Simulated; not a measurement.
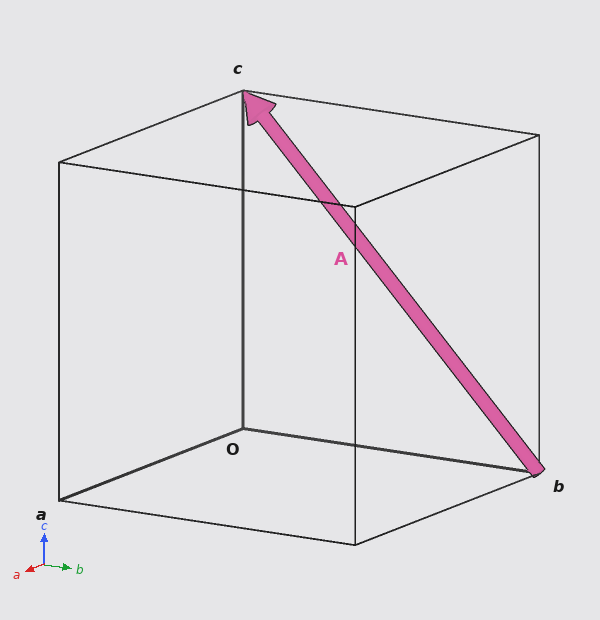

Crystal: ZrO₂, a calculation's input that goes back to an entry of the Crystallography Open Database (an earlier step may have relaxed or displaced it). The arrow starts at a corner of the unit cell and ends on its surface; where a tip isn't a corner, dashed lines run from it parallel to the axes. Symmetry computed with spglib at a tolerance of 0.002 Å; standard conventional cell.

a = 5.089 Å, b = 5.089 Å, c = 5.089 Å, α = 90.00°, β = 90.00°, γ = 90.00°.

Q: Index the direction.

A: Arrow A runs from (0, 1, 0) to (0, 0, 1), so [0 −1 1].

Q: How long is the vector ua + vb + wc?

A: 7.198 Å.

Time and hardware: the HSE06 single point behind this took 6.2 s (wall time) on 4 threads of Arm Neoverse N1. Shared host; development build.
